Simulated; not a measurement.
Run report: AlNi₃, single-point calculation

System: AlNi₃ (P6₃/mmc, 8 atoms in the cell).
Method: DFT PBEsol, scalar-relativistic, plane waves, PAW, spin-polarised.

The structure derives from a Materials Project entry. Figures and captions count atoms from 1; the log counts them from 0 in places.

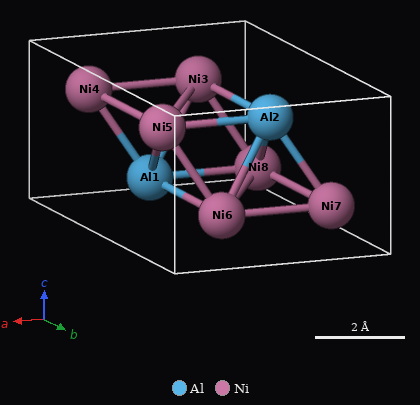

The structure (ball-and-stick view of the cell of the calculation, seen at an oblique angle; atoms are numbered from 1 in the order of the input). An atom can appear more than once, as a periodic image.

### Summary

| quantity | value |
| --- | --- |
| outcome | converged |
| space group (tolerance 0.01 Å) | P6₃/mmc (194) |
| electrons treated | 114 |
| free energy | −35882.4473 eV |
| Fermi energy | 16.371 eV |
| gap on the k-point mesh | none (metallic) |
| net moment of the cell | −0.85 μB |
| integrated absolute moment | 1.03 μB |
| pressure | 0.04 GPa |
| largest force (length of the vector) | 0.003 eV/Å |
| hardware | 2 threads of Intel Xeon (Sapphire Rapids), 32 GiB of memory available, shared host |
| wall time | 83 s (CPU time 2.6 min) |
| peak memory | 1.1 GiB |

### Input
```yaml
crystal:
  lattice:
    - [5.004122473, 0.0, 0.0]
    - [-2.5020612365, 4.3336971853, 0.0]
    - [0.0, 0.0, 4.0263413924]
  atoms:
    - { symbol: Al, position: [0.6666666667, 0.3333333333, 0.25] }
    - { symbol: Al, position: [0.3333333333, 0.6666666667, 0.75] }
    - { symbol: Ni, position: [0.3287003692, 0.1643501846, 0.75], spin: -0.2 }
    - { symbol: Ni, position: [0.8356498154, 0.1643501846, 0.75], spin: -0.2 }
    - { symbol: Ni, position: [0.8356498154, 0.6712996308, 0.75], spin: -0.2 }
    - { symbol: Ni, position: [0.6712996308, 0.8356498154, 0.25], spin: -0.2 }
    - { symbol: Ni, position: [0.1643501846, 0.8356498154, 0.25], spin: -0.2 }
    - { symbol: Ni, position: [0.1643501846, 0.3287003692, 0.25], spin: -0.2 }
basis:
  ecutwfc: 420
kpoints:
  mp_grid: { grid: [12, 12, 10] }
hamiltonian:
  xc: pbesol
scf:
  occupations: { method: gaussian, width: 0.15 }
output:
  forces: true
  stress: true
  eigenvalues: true
  populations: true
magnetization:
  spin_polarized: true
```

Launch command:
```bash
dft run input.yaml --threads 2 --pin off --max-ram 5120MiB --backend cpu --events-out ev --progress --plain --runs-dir out
```

### Output
```
Engine: dft, x86_64-unknown-linux-gnu
Pseudopotentials: kind: paw
Pseudopotential: Al, paw, valence charge 3, recommended cutoff 420 eV (normal), Al.paw
Pseudopotential: Ni, paw, valence charge 18, recommended cutoff 420 eV (normal), Ni.paw
Functional definition: PBEsol
  exchange = pbesol_x
  correlation = pbesol_c
Crystal: 8 atoms, lattice volume = 87.317 Å³
Basis set: ecut = 420 eV, 1687 PW (Γ), exchange–correlation on 72×72×54 points (8 copies of the dense FFT grid, shifted against one another)
Bands: 70, of which v1, the nominal top of the filled ones, is band 57 counted from 1 (56 counted from 0)
Symmetry: 24 space group operations
Space group: P63/mmc (ITA 194), of the structure as read, at distance tolerance 4.4e-5 Å
Magnetic group: BNS 194.263 (UNI 1493), of the structure as read, at distance tolerance 4.4e-5 Å
k-points: 114 of 1440
Non-local potential: Al, projectors of the file, l = 0: 2, l = 1: 2, l = 2: 1
Non-local potential: Ni, projectors of the file, l = 0: 3, l = 1: 2, l = 2: 3, l = 3: 1
PAW form: soft (Blöchl's): semilocal exchange-correlation on the pseudo side does not see the compensation charge
PAW frozen core: Al, regenerated for the run's functional, and the local potential with it (the file was generated under x = pbe(κ = 0.804, μ = 0.2195149727645171), c = pbe(β = 0.06672455060314922))
PAW frozen core: Ni, regenerated for the run's functional, and the local potential with it (the file was generated under x = pbe(κ = 0.804, μ = 0.2195149727645171), c = pbe(β = 0.06672455060314922))
PAW one-centre angular grid: Al, 110 points (default); XC on 64 Gauss nodes
PAW one-centre angular grid: Ni, 590 points (default); XC on 64 Gauss nodes
Initial density: superposition of atomic densities (chi_scale 0.1, normalization cell)
Starting moments: Σ|m| = 1.2 μB on 6 of 8 sites
Initial wavefunctions: pseudopotential atomic-orbital guess
Functional: x = pbesol(κ = 0.804, μ = 0.12345679012345678), c = pbesol(β = 0.046)
SCF iter   1: F=—  HF=-35876.766324 eV  |F-HF|=—  |Δ(HF+E_count)|=         —  Δρ=6.06e-2 (↑6.06e-2 ↓4.02e-2)  dr2=5.03e0  dr2_m=9.21e-2  M=-1.375 μB ∫|m|=1.535 μB  β_m=0.30  ethr=3.10e-3  ⟨swp⟩=5.2  Hψ=54585  notcnv=0  defer=294
Mixer restart at iter 1: flushing history
preconditioner: auto → Kerker (q_TF=auto, 2.852 Å⁻¹)  [metal: Δε(μ)=0.004 eV  Ē_g=7.107 eV  σ=0.150 eV  W_gap=0.01  n_scr=26 (ndim 8)  ℏωp=32.3 eV  f_vac=0.000  D(μ)=8.66/eV (n_scr^D=118)]
spin=Collinear: Kerker preconditioning applied to the charge; magnetization (m = ρ↑ − ρ↓) channel mixes plain (no charge-response kernel on spin).
SCF iter   2: F=—  HF=-35875.454140 eV  |F-HF|=—  |Δ(HF+E_count)|=    1.31e0  Δρ=2.17e-2 (↑1.64e-2 ↓2.17e-2)  dr2=7.14e-1  dr2_m=4.74e-2  M=-1.342 μB ∫|m|=1.541 μB  β_m=0.29  ethr=3.10e-3  ⟨swp⟩=2.0  Hψ=26095  notcnv=0  defer=1071
SCF iter   3: F=—  HF=-35877.671836 eV  |F-HF|=—  |Δ(HF+E_count)|=    2.22e0  Δρ=1.83e-2 (↑1.40e-2 ↓1.83e-2)  dr2=7.23e-1  dr2_m=1.87e-2  M=-1.287 μB ∫|m|=1.498 μB  β_m=0.62  ethr=6.26e-4  ⟨swp⟩=2.8  Hψ=23382  notcnv=0  defer=1089
SCF iter   4: F=—  HF=-35881.994033 eV  |F-HF|=—  |Δ(HF+E_count)|=    4.32e0  Δρ=2.71e-2 (↑2.71e-2 ↓1.85e-2)  dr2=1.57e0  dr2_m=1.66e-2  M=-0.995 μB ∫|m|=1.216 μB  β_m=0.62  ethr=6.26e-4  ⟨swp⟩=2.0  Hψ=25166  notcnv=0  defer=1089
SCF iter   5: F=—  HF=-35882.276668 eV  |F-HF|=—  |Δ(HF+E_count)|=   2.83e-1  Δρ=4.16e-3 (↑4.16e-3 ↓4.10e-3)  dr2=9.99e-2  dr2_m=2.11e-3  M=-0.934 μB ∫|m|=1.118 μB  β_m=0.78  ethr=6.26e-4  ⟨swp⟩=2.0  Hψ=25852  notcnv=0  defer=1241
SCF iter   6: F=—  HF=-35882.425174 eV  |F-HF|=—  |Δ(HF+E_count)|=   1.49e-1  Δρ=5.01e-3 (↑5.01e-3 ↓4.39e-3)  dr2=3.96e-2  dr2_m=1.04e-4  M=-0.790 μB ∫|m|=0.960 μB  β_m=0.89  ethr=8.76e-5  ⟨swp⟩=2.0  Hψ=25350  notcnv=0  defer=1241
SCF iter   7: F=—  HF=-35882.445844 eV  |F-HF|=—  |Δ(HF+E_count)|=   2.07e-2  Δρ=2.20e-3 (↑2.20e-3 ↓1.56e-3)  dr2=7.60e-3  dr2_m=9.34e-5  M=-0.830 μB ∫|m|=1.007 μB  β_m=0.89  ethr=3.48e-5  ⟨swp⟩=2.6  Hψ=25649  notcnv=0  defer=1233
SCF iter   8: F=—  HF=-35882.447022 eV  |F-HF|=—  |Δ(HF+E_count)|=   1.18e-3  Δρ=9.22e-4 (↑9.22e-4 ↓5.32e-4)  dr2=1.29e-3  dr2_m=3.32e-5  M=-0.839 μB ∫|m|=1.019 μB  β_m=0.95  ethr=6.67e-6  ⟨swp⟩=2.2  Hψ=20081  notcnv=0  defer=1233
SCF iter   9: F=—  HF=-35882.447252 eV  |F-HF|=—  |Δ(HF+E_count)|=   2.30e-4  Δρ=1.32e-4 (↑1.32e-4 ↓3.46e-5)  dr2=7.36e-6  dr2_m=5.03e-6  M=-0.846 μB ∫|m|=1.028 μB  β_m=0.97  ethr=1.13e-6  ⟨swp⟩=2.0  Hψ=22195  notcnv=0  defer=1233
SCF iter  10: F=—  HF=-35882.447252 eV  |F-HF|=—  |Δ(HF+E_count)|=   9.56e-8  Δρ=8.05e-5 (↑8.05e-5 ↓1.73e-5)  dr2=5.08e-6  dr2_m=8.87e-7  M=-0.848 μB ∫|m|=1.030 μB  β_m=0.99  ethr=6.46e-9  ⟨swp⟩=2.1  Hψ=22811  notcnv=0  defer=1233
SCF iter  11: F=—  HF=-35882.447252 eV  |F-HF|=—  |Δ(HF+E_count)|=   7.16e-8  Δρ=1.59e-5 (↑1.59e-5 ↓9.03e-6)  dr2=3.58e-8  dr2_m=1.23e-7  M=-0.849 μB ∫|m|=1.031 μB  β_m=0.99  ethr=4.46e-9  ⟨swp⟩=2.0  Hψ=21838  notcnv=0  defer=1233
SCF iter  12: F=—  HF=-35882.447252 eV  |F-HF|=—  |Δ(HF+E_count)|=   1.08e-8  Δρ=9.64e-6 (↑9.64e-6 ↓4.03e-6)  dr2=1.11e-7  dr2_m=6.83e-9  M=-0.849 μB ∫|m|=1.032 μB  β_m=1.00  ethr=3.14e-11  ⟨swp⟩=2.2  Hψ=26936  notcnv=0  defer=1233
SCF iter  13: F=—  HF=-35882.447252 eV  |F-HF|=—  |Δ(HF+E_count)|=   1.32e-8  Δρ=2.05e-6 (↑2.05e-6 ↓1.45e-6)  dr2=7.75e-9  dr2_m=7.96e-11  M=-0.849 μB ∫|m|=1.032 μB  β_m=1.00  ethr=3.14e-11  ⟨swp⟩=2.1  Hψ=26563  notcnv=0  defer=1233
SCF iter  14: F=-35882.447252 eV  HF=-35882.447252 eV  |F-HF|=6.18e-10  |Δ(HF+E_count)|=  9.90e-10  Δρ=5.73e-7 (↑5.73e-7 ↓4.93e-7)  dr2=7.07e-10  dr2_m=1.52e-12  M=-0.849 μB ∫|m|=1.032 μB  ethr=6.80e-12  ⟨swp⟩=7.8  Hψ=60105  notcnv=0
SCF 1 converged in 14 iterations: F = -35882.447252 eV  dr2 = 7.07e-10
  greatest PAW one-centre occupation: 1.001 electrons in one spin orbital (limit 2), on the Ni atom at site 6 (counted from 0), in its partial waves of l = 1
```

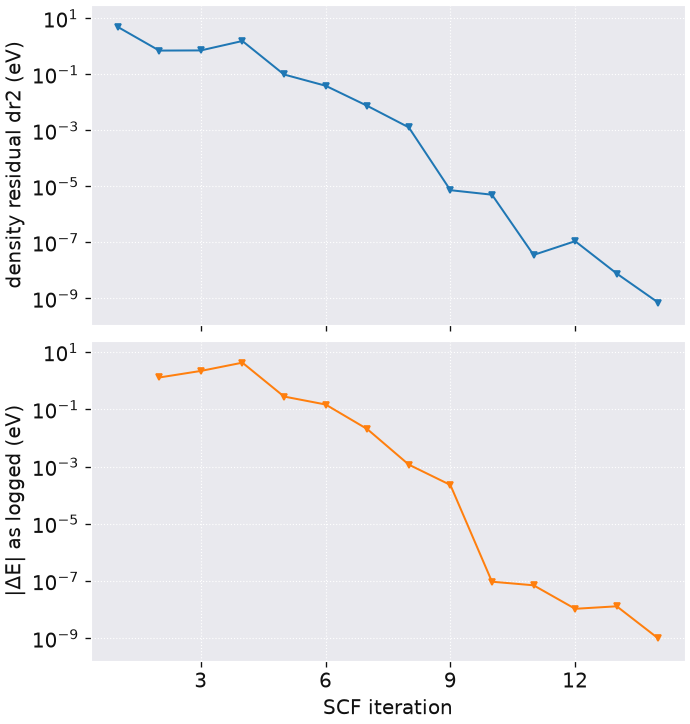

Convergence of the self-consistent field: density residual dr2 and size of the energy change against the SCF iteration. The residual falls unevenly and jumps up by a factor of two or more 2 times on the way down.

```
SCF converged after 14 iterations
Magnetization: -0.8490 μB (56.5755 up, 57.4245 down)
Absolute magnetization: 1.0328 μB (∫|ρ↑−ρ↓|, with the PAW one-centre terms)
Spin contamination: 0.0104 ħ² per cell (⟨S²⟩ above its minimum at these occupations)
Per-site moments (μB) at R_I (Å): [(0.00916126052879808, 1.0269541133563738), (0.009161260528797805, 1.0269541133563738), (-0.15536240674002716, 1.0172974215333037), (-0.1553624067400272, 1.0172974215333037), (-0.1553624067400275, 1.0172974215333037), (-0.15536240674002744, 1.0172974215333037), (-0.15536240674002716, 1.0172974215333037), (-0.1553624067400269, 1.0172974215333037)]
Free energy (F): -35882.447252 eV
Harris-Foulkes:  -35882.447252 eV  (|F-HF|=6.18e-10)
Internal energy: -35882.349729 eV  (E = F + TS)
E sigma→0 (E₀):  -35882.398491 eV
Entropy (-TS):   -0.097522 eV (-12.190 meV/atom)
Fermi energy:    16.370688 eV
--- Per-component energies (eV) ---
  E_band       = -1804.726210
  E_kinetic    = 1761.036621
  E_local      = -23900.360908  (includes V_loc(G=0)·N_el)
  E_nonlocal   = 3841.717179
  E_hartree    = 10186.564154
  E_xc         = -592.440186
  E_vxc        = -723.156210  (∫ρ·V_xc dr)
  E_paw        = -10483.920186  (= ΣΔE_a)
  E_vpaw       = -3157.088647  (= ΣTr[D̂ρ^β])
  E_aug_tail   = 0.002814  (compensation charges beyond the density's cutoff)
  E_ewald      = -16696.171228
  E_core_change = 1.222011  (= ΣΔE_core)
  E_smearing   = -0.097522  (= −TS)
  E_closure    = 0.000000  (closes the sum)
  Σ components = -35882.447252   (vs F -35882.447252, Δ=0.00e0)
--- Forces (eV/Å), atoms counted from 1 ---
  atom   1  Al    -0.00000000     0.00000000     0.00000000
  atom   2  Al     0.00000000    -0.00000000     0.00000000
  atom   3  Ni     0.00296547     0.00171211     0.00000000
  atom   4  Ni    -0.00296547     0.00171211     0.00000000
  atom   5  Ni    -0.00000000    -0.00342423     0.00000000
  atom   6  Ni    -0.00296547    -0.00171211     0.00000000
  atom   7  Ni     0.00296547    -0.00171211     0.00000000
  atom   8  Ni    -0.00000000     0.00342423     0.00000000
  max |Σ_I F_I| component: 1.82e-17 eV/Å
--- Stress (GPa, compression-positive) ---
        0.055286       0.000000       0.000000
        0.000000       0.055286       0.000000
        0.000000       0.000000       0.020230
  P = ⅓ Tr σ = 0.0436 GPa (0.436 kbar)
--- Band table (eV; the first three rows and the last of 228) ---
  k-point 0 ↑: bands = ["-86.2370", "-86.2139", "-86.2139", "-86.2108", "-86.2010", "-86.2010", "-46.8685", "-46.8497", "-46.8205", "-46.8205", "-46.8122", "-46.8097", "-46.8097", "-46.8053", "-46.8053", "-46.7720", "-46.7280", "-46.7280", "-46.7138", "-46.7011", "-46.6852", "-46.6852", "-46.6844", "-46.6844", "6.0992", "10.7963", "12.2344", "12.2344", "12.4258", "12.4550", "12.5261", "12.7754", "12.7754", "13.1424", "13.1424", "13.3784", "13.3784", "14.1620", "14.2260", "14.3619", "14.5018", "14.5018", "14.7103", "14.7103", "14.8325", "15.3382", "15.3382", "15.4421", "15.4421", "15.6537", "15.6537", "15.7103", "15.7103", "16.1168", "16.3796", "16.4960", "16.5229", "17.2365", "17.2365", "17.4532", "18.4702", "18.4702", "20.4590", "22.9591", "24.0725", "24.0725", "24.1268", "24.1268", "25.4975", "25.4975"]
  k-point 1 ↑: bands = ["-86.2363", "-86.2136", "-86.2136", "-86.2114", "-86.2013", "-86.2013", "-46.8665", "-46.8496", "-46.8314", "-46.8314", "-46.8111", "-46.8089", "-46.8089", "-46.7963", "-46.7963", "-46.7706", "-46.7267", "-46.7267", "-46.7152", "-46.7045", "-46.6852", "-46.6852", "-46.6846", "-46.6846", "6.1952", "10.7341", "12.2684", "12.2684", "12.3101", "12.4560", "12.5277", "12.7595", "12.7595", "13.1630", "13.1630", "13.4111", "13.4111", "13.8866", "14.4042", "14.6116", "14.6116", "14.6132", "14.6178", "14.6945", "14.6945", "15.3220", "15.3220", "15.3824", "15.3824", "15.6964", "15.6964", "15.7111", "15.7111", "16.0653", "16.3653", "16.4479", "16.5199", "17.1597", "17.1597", "17.4739", "18.4151", "18.4151", "20.9577", "22.6487", "23.3762", "23.3762", "23.6224", "23.6224", "24.8671", "26.2764"]
  k-point 2 ↑: bands = ["-86.2345", "-86.2133", "-86.2127", "-86.2127", "-86.2023", "-86.2023", "-46.8613", "-46.8491", "-46.8427", "-46.8427", "-46.8181", "-46.8181", "-46.8071", "-46.7778", "-46.7778", "-46.7665", "-46.7241", "-46.7241", "-46.7194", "-46.7143", "-46.6854", "-46.6854", "-46.6850", "-46.6850", "6.4808", "10.5049", "11.9485", "12.2688", "12.3530", "12.3530", "12.7161", "12.7161", "12.7893", "13.2385", "13.2385", "13.5121", "13.5121", "13.7218", "14.2753", "14.5288", "14.6590", "14.6590", "14.9063", "14.9063", "15.0383", "15.2748", "15.2748", "15.2787", "15.2787", "15.7202", "15.7202", "15.7528", "15.7528", "15.9548", "16.2205", "16.4173", "16.5112", "16.9347", "16.9347", "17.4609", "18.2333", "18.2333", "22.0553", "22.1849", "22.4391", "22.4391", "22.7417", "22.7417", "23.8512", "27.4351"]
  k-point 113 ↓: bands = ["-86.4096", "-86.4096", "-86.4067", "-86.4067", "-86.4000", "-86.4000", "-47.0248", "-47.0248", "-47.0170", "-47.0170", "-47.0030", "-47.0030", "-46.9525", "-46.9525", "-46.9392", "-46.9392", "-46.9258", "-46.9258", "-46.9218", "-46.9218", "-46.9056", "-46.9056", "-46.8894", "-46.8894", "10.0696", "10.0696", "10.5813", "10.5813", "11.3504", "11.3504", "12.9453", "12.9453", "13.4299", "13.4299", "13.5312", "13.5312", "13.5920", "13.5920", "13.7697", "13.7697", "14.1742", "14.1742", "14.5220", "14.5220", "14.5795", "14.5795", "15.1107", "15.1107", "15.1192", "15.1192", "15.6134", "15.6134", "15.6378", "15.6378", "15.9034", "15.9034", "16.0593", "16.0593", "16.2788", "16.2788", "19.9443", "19.9443", "21.4136", "21.4136", "23.0231", "23.0231", "26.9071", "26.9071", "27.4500", "27.4500"]
--- Löwdin populations: 8 sites ---
  site symbol       q [e]    m [muB]
     0     Al      3.6250     0.0240
     1     Al      3.6250     0.0240
     2     Ni     17.6154    -0.1541
     3     Ni     17.6154    -0.1541
     4     Ni     17.6154    -0.1541
     5     Ni     17.6154    -0.1541
     6     Ni     17.6154    -0.1541
     7     Ni     17.6154    -0.1541
  spilling = 0.009276 (of n_electrons = 114.000000)
```

### File populations.tsv
```
# site	symbol	l	j	q_up	q_dn
# orbitals = lowdin
# n_electrons = 114.000000
# spilling = 0.009276
0	Al	0_3S	-	0.573874	0.570383
0	Al	1_3P	-	1.250625	1.230144
1	Al	0_3S	-	0.573874	0.570383
1	Al	1_3P	-	1.250625	1.230144
2	Ni	0_3S	-	0.993842	0.993795
2	Ni	0_4S	-	0.358582	0.356459
2	Ni	1_3P	-	2.997317	2.997280
2	Ni	2_3D	-	4.380893	4.537245
3	Ni	0_3S	-	0.993842	0.993795
3	Ni	0_4S	-	0.358582	0.356459
3	Ni	1_3P	-	2.997317	2.997280
3	Ni	2_3D	-	4.380893	4.537245
4	Ni	0_3S	-	0.993842	0.993795
4	Ni	0_4S	-	0.358582	0.356459
4	Ni	1_3P	-	2.997317	2.997280
4	Ni	2_3D	-	4.380893	4.537245
5	Ni	0_3S	-	0.993842	0.993795
5	Ni	0_4S	-	0.358582	0.356459
5	Ni	1_3P	-	2.997317	2.997280
5	Ni	2_3D	-	4.380893	4.537245
6	Ni	0_3S	-	0.993842	0.993795
6	Ni	0_4S	-	0.358582	0.356459
6	Ni	1_3P	-	2.997317	2.997280
6	Ni	2_3D	-	4.380893	4.537245
7	Ni	0_3S	-	0.993842	0.993795
7	Ni	0_4S	-	0.358582	0.356459
7	Ni	1_3P	-	2.997317	2.997280
7	Ni	2_3D	-	4.380893	4.537245
```

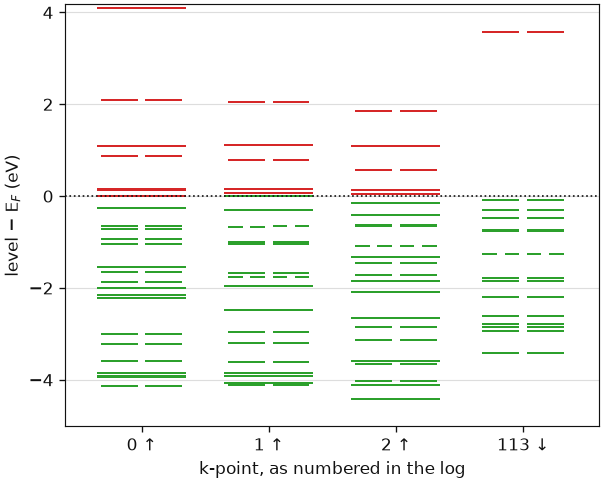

Kohn–Sham levels near the Fermi level (dotted) at the few k-points that the log prints; levels within 0.02 eV of each other stand side by side. The system is metallic on the full mesh.
